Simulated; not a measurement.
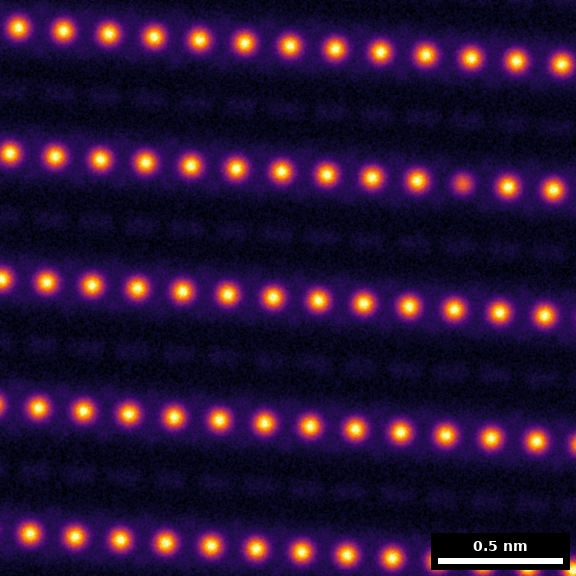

Dark-field STEM-like image of Na₂Au (I4/mcm, No. 140) along [112]. The image is simulated as a sum over atoms of Z^1.7, blurred by a 0.61 Å probe (no channelling). The probe carries 25 % of its weight in a tail 2.5 times as wide. The display is stretched by a gamma of 0.65; percentages refer to the linear signal. Shot noise was added.

The sample is 1 repeat (14.7 Å) thick. One point defect was put into the perfect crystal, without relaxing the atoms around it. Brightness is counted from the darkest point of the image. Host structure: the end point of a relaxation with DFT, PAW plane waves, lda, spin-orbit.

> Where is the defect (in Å from the left and the top edge), and what does its contrast suggest?

At about 19 Å from the left and 7 Å from the top. The column is dimmer, which points to a vacancy or a lighter atom. The column holds 2 atoms (Au) through the sample, and one Au atom is missing, so its peak drops to about 50 % of that of its equals.

Cost: the run behind this (6 atoms in its input) took 14 min of wall time on 2 threads of Arm Neoverse V2. The command was `dft run input.yaml --threads 2 --pin off --max-ram 3584MiB --backend cpu --events-out ev --progress --plain --runs-dir out`. The host was shared, so the time is rough. The program was a development build.
